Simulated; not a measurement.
Band-structure calculation of Zn₃CdS₄ (part 2 of 2)

Zn₃CdS₄ (8 atoms in the cell); DFT, PBE0, plane waves, PAW, no spin polarisation; cutoff 420 eV, 4×4×4 k-mesh, fixed occupations. The structure derives from a Materials Project entry. The geometry comes from this level: r2SCAN.

Geometry of the input (Å; fractional positions):
```
5.5110  0.0000  0.0000
0.0000  5.5110  0.0000
0.0000  0.0000  5.5110
Zn 0.0000  0.5000  0.5000
Zn 0.5000  0.0000  0.5000
Zn 0.5000  0.5000  0.0000
Cd 0.0000  0.0000  0.0000
S  0.2626  0.2626  0.2626
S  0.7374  0.7374  0.2626
S  0.2626  0.7374  0.7374
S  0.7374  0.2626  0.7374
```

Output, continued:
```
--- Forces (eV/Å), atoms counted from 1 ---
  atom   1  Zn    -0.00000000     0.00000000     0.00000000
  atom   2  Zn    -0.00000000    -0.00000000    -0.00000000
  atom   3  Zn    -0.00000000     0.00000000     0.00000000
  atom   4  Cd    -0.00000000     0.00000000    -0.00000000
  atom   5  S     -0.05041990    -0.05041990    -0.05041990
  atom   6  S      0.05041990     0.05041990    -0.05041990
  atom   7  S     -0.05041990     0.05041990     0.05041990
  atom   8  S      0.05041990    -0.05041990     0.05041990
  max |Σ_I F_I| component: 6.25e-17 eV/Å
--- Stress (GPa, compression-positive) ---
        0.918913       0.000000       0.000000
        0.000000       0.918913      -0.000000
       -0.000000      -0.000000       0.918913
  P = ⅓ Tr σ = 0.9189 GPa (9.189 kbar)
--- Band table (eV; the first three rows and the last of 10) ---
  k-point 0: bands = ["-101.2927", "-61.0190", "-61.0190", "-61.0190", "-9.1018", "-7.9601", "-7.9601", "-7.9601", "-3.5174", "-3.5174", "-3.5174", "-3.4834", "-3.4834", "-2.7377", "-2.7371", "-2.7371", "-2.7371", "-2.5971", "-2.5971", "-2.5971", "-2.5732", "-2.5732", "-2.4051", "-2.4051", "-2.3968", "-2.2256", "-2.2256", "-2.2256", "0.0416", "0.0416", "0.6062", "2.7520", "2.7520", "2.7520", "2.8524", "2.8524", "2.8524", "5.0894", "5.0894", "5.0894", "8.6830", "10.2146", "10.2146", "10.2146", "10.8310", "11.2792"]
  k-point 1: bands = ["-101.2927", "-61.0190", "-61.0190", "-61.0190", "-8.9570", "-8.1362", "-7.9597", "-7.9597", "-3.5718", "-3.5119", "-3.5119", "-3.4679", "-3.4549", "-2.7571", "-2.7448", "-2.7448", "-2.6632", "-2.6365", "-2.6365", "-2.6131", "-2.5985", "-2.5301", "-2.4318", "-2.4134", "-2.4062", "-2.3904", "-2.1516", "-2.1516", "0.0751", "0.4187", "1.0235", "2.4863", "2.5113", "2.5113", "2.5308", "3.1055", "3.1055", "4.0356", "4.7092", "4.7092", "9.8450", "10.5037", "11.0605", "11.0605", "11.2506", "11.9418"]
  k-point 2: bands = ["-101.2927", "-61.0190", "-61.0190", "-61.0190", "-8.6693", "-8.4554", "-7.9592", "-7.9592", "-3.6211", "-3.5063", "-3.5063", "-3.4523", "-3.4299", "-2.7413", "-2.7413", "-2.7195", "-2.7112", "-2.6819", "-2.6819", "-2.6194", "-2.5632", "-2.4828", "-2.4766", "-2.4674", "-2.4585", "-2.4076", "-2.0799", "-2.0799", "0.1140", "0.6637", "2.0059", "2.2699", "2.2699", "2.3161", "2.3563", "2.5041", "3.6782", "3.6782", "4.0314", "4.0314", "11.0345", "11.1366", "11.5701", "11.8014", "12.4590", "12.4590"]
  k-point 9: bands = ["-101.2928", "-61.0190", "-61.0190", "-61.0190", "-8.2620", "-8.2620", "-8.2620", "-8.1852", "-3.5134", "-3.5134", "-3.5134", "-3.4149", "-3.4149", "-2.7848", "-2.7848", "-2.7848", "-2.6655", "-2.6655", "-2.4489", "-2.4489", "-2.4489", "-2.4338", "-2.4338", "-2.4338", "-2.2865", "-2.2865", "-2.2865", "-2.2659", "-0.3967", "-0.3967", "-0.3967", "-0.0970", "3.9156", "3.9156", "4.1439", "4.1439", "4.1439", "4.4265", "4.4265", "4.4265", "10.1327", "10.1327", "10.1327", "10.2896", "13.7144", "13.7144"]
```

File bands.tsv:
```
# k_distance	band_0	band_1	band_2	band_3	band_4	band_5	band_6	band_7	band_8	band_9	band_10	band_11	band_12	band_13	band_14	band_15	band_16	band_17	band_18	band_19	band_20	band_21	band_22	band_23	band_24	band_25	band_26	band_27	band_28	band_29	band_30	band_31	band_32	band_33	band_34	band_35	band_36	band_37	band_38	band_39	band_40	band_41	band_42	band_43	band_44	band_45
# fermi_ev = 5.089426
# lock_threshold_ev = 1e-6
# [0, 0, 0] at k_distance = 0.000000
# [0, 0.5, 0] at k_distance = 0.570063
# [0.5, 0.5, 0] at k_distance = 1.140127
# [0.5, 0.5, 0.5] at k_distance = 1.710190
# levels_relative_to = fermi_ev
# free_energy_ev = -21832.617012
# largest_residual_norms_ev = 2.859e-4 7.473e-5 7.748e-5 7.930e-5 2.434e-4 3.469e-4 3.451e-4 3.435e-4 2.756e-3 2.784e-3 2.811e-3 1.791e-3 1.918e-3 2.300e-3 2.929e-3 2.948e-3 2.951e-3 1.537e-3 1.591e-3 1.836e-3 2.338e-3 2.323e-3 2.651e-3 2.941e-3 2.892e-3 2.749e-3 2.002e-3 1.298e-3 6.097e-4 9.154e-4 9.233e-4 6.798e-4 6.801e-4 1.034e-3 6.430e-4 6.796e-4 7.970e-4 1.629e-3 1.640e-3 1.644e-3 6.600e-4 9.458e-4 9.195e-4 1.189e-3 1.279e-3 9.412e-4
0.000000	-106.382163	-66.108392	-66.108392	-66.108392	-14.191245	-13.049515	-13.049515	-13.049515	-8.606849	-8.606849	-8.606849	-8.572857	-8.572857	-7.827124	-7.826560	-7.826560	-7.826560	-7.686496	-7.686496	-7.686496	-7.662590	-7.662590	-7.494569	-7.494569	-7.486256	-7.315000	-7.315000	-7.315000	-5.047860	-5.047860	-4.483209	-2.337460	-2.337460	-2.337460	-2.237019	-2.237019	-2.237019	0.000000	0.000000	0.000000	3.593590	5.125205	5.125205	5.125205	5.741616	6.189787
0.570063	-106.382170	-66.108407	-66.108393	-66.108393	-13.758750	-13.544782	-13.048636	-13.048636	-8.710519	-8.595748	-8.595748	-8.541765	-8.519307	-7.830722	-7.830722	-7.808942	-7.800669	-7.771354	-7.771354	-7.708830	-7.652601	-7.572249	-7.565994	-7.556786	-7.547963	-7.497035	-7.169340	-7.169340	-4.975402	-4.425713	-3.083536	-2.819540	-2.819540	-2.773291	-2.733100	-2.585356	-1.411249	-1.411249	-1.058008	-1.058008	5.945075	6.047150	6.480626	6.711988	7.369592	7.369592
1.140127	-106.382188	-66.108414	-66.108414	-66.108406	-13.459538	-13.364219	-13.364219	-13.207038	-8.633662	-8.633662	-8.621514	-8.528580	-8.490735	-7.848216	-7.848216	-7.810139	-7.805662	-7.756858	-7.653038	-7.629509	-7.629509	-7.556180	-7.556024	-7.556024	-7.495549	-7.478648	-7.478648	-7.397379	-4.305859	-4.305859	-4.168646	-4.110723	-2.782428	-2.482112	-2.482112	-2.461111	-1.292421	-0.862546	-0.773870	-0.773870	6.529304	6.529304	6.559218	7.173640	7.962787	8.409165
1.710190	-106.382215	-66.108435	-66.108435	-66.108435	-13.351406	-13.351406	-13.351406	-13.274592	-8.602876	-8.602876	-8.602876	-8.504336	-8.504336	-7.874177	-7.874177	-7.874177	-7.754884	-7.754884	-7.538295	-7.538295	-7.538295	-7.523184	-7.523184	-7.523184	-7.375927	-7.375927	-7.375927	-7.355295	-5.486102	-5.486102	-5.486102	-5.186431	-1.173815	-1.173815	-0.945511	-0.945511	-0.945511	-0.662886	-0.662886	-0.662886	5.043282	5.043282	5.043282	5.200149	8.625017	8.625018
```

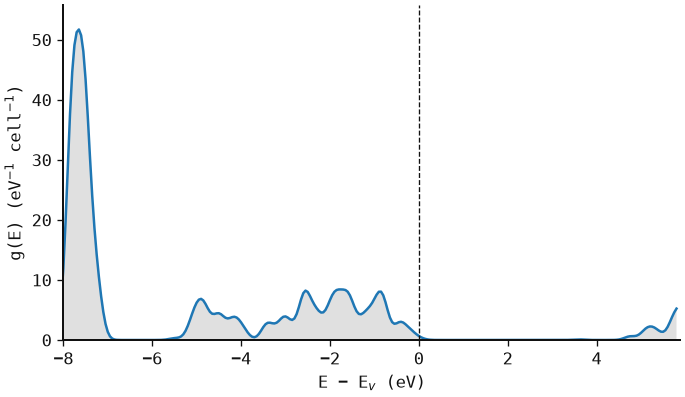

Density of states (the curve is built from the levels of the k mesh with Gaussians 0.3 eV wide, which also blur the band edges), with energies from the valence-band top. There is a gap of 3.59 eV on the k-point mesh. Small ripples come from the finite k-point mesh.

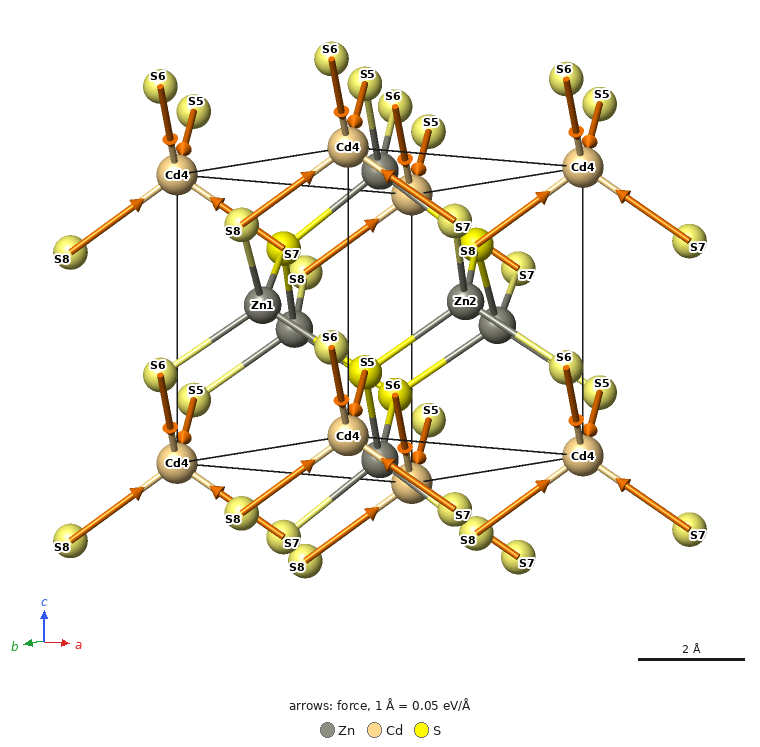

Forces on the atoms as orange arrows (ball-and-stick view of the cell of the calculation, seen at an oblique angle; neighbours outside the cell are drawn fainter; atoms are numbered from 1 in the order of the input). The largest act on all 4 S atoms (0.09 eV/Å). The geometry is not a stationary point of this energy.

Key numbers:

| quantity | value |
| --- | --- |
| outcome | converged |
| space group (tolerance 0.01 Å) | P-43m (215) |
| electrons treated | 80 |
| free energy | −21832.6170 eV |
| Fermi energy | 5.089 eV |
| gap on the k-point mesh | 3.59 eV |
| pressure | 0.92 GPa |
| largest force (length of the vector) | 0.087 eV/Å |
| wall time | 84 s (CPU time 5.2 min) |
| peak memory | 3.1 GiB |

Notes:

The program warns: the exchange loop's threshold is looser than advised for the stress; the SCF threshold is looser than advised for the printed stress.

Hardware used: 4 threads of Arm Neoverse V2. The host was shared with other jobs. The program was a development build.
